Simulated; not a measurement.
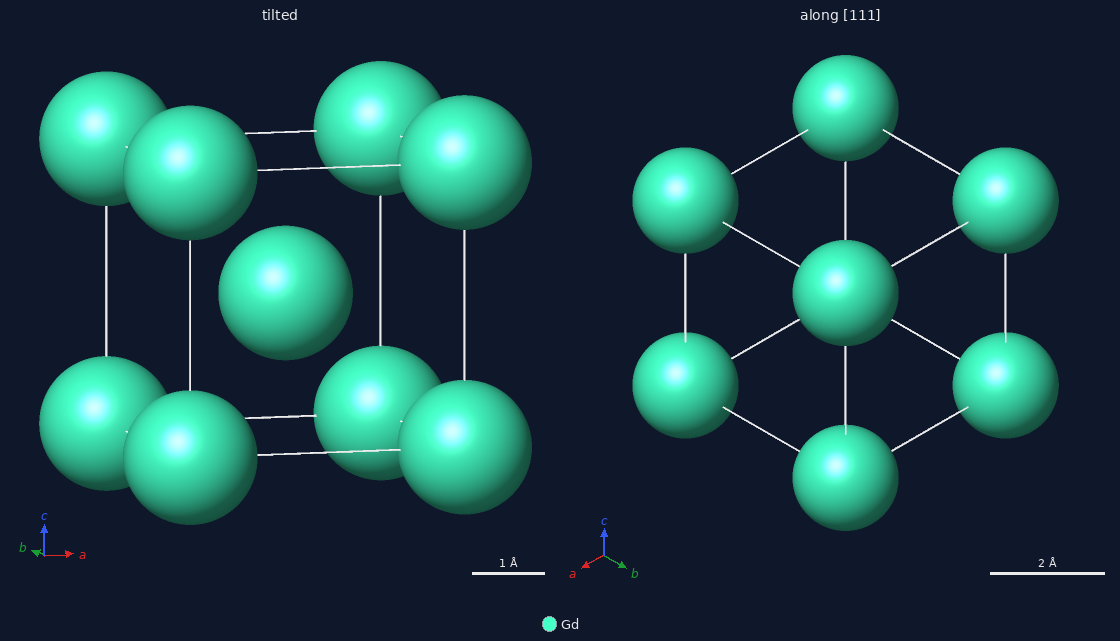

Drawn in the spheres-only manner and seen slightly off an axis and along [111]. One conventional unit cell is framed, with atoms on its boundary repeated. Cell: a = 3.995 Å, b = 3.995 Å, c = 3.995 Å, α = 90.00°, β = 90.00°, γ = 90.00°.

Give a description of the structure.

The element is gadolinium. It belongs to space group Im-3m (No. 229) and has a body-centred cubic lattice. Its structure type: body-centred cubic (W type). The cell holds two atoms. The neighbours of Gd are eight Gd in a cubic arrangement at about 3.5 Å.

Its origin is a structure as deposited in the Crystallography Open Database. The cell was then strained or its atoms displaced on purpose. It was the input of a calculation with the program.

Cost: the run behind this took 2.4 s of wall time on one thread of Intel Xeon Platinum 8375C (Ice Lake), with a peak memory of 0.39 GiB. The host was shared, so the time is rough. The program was a development build.
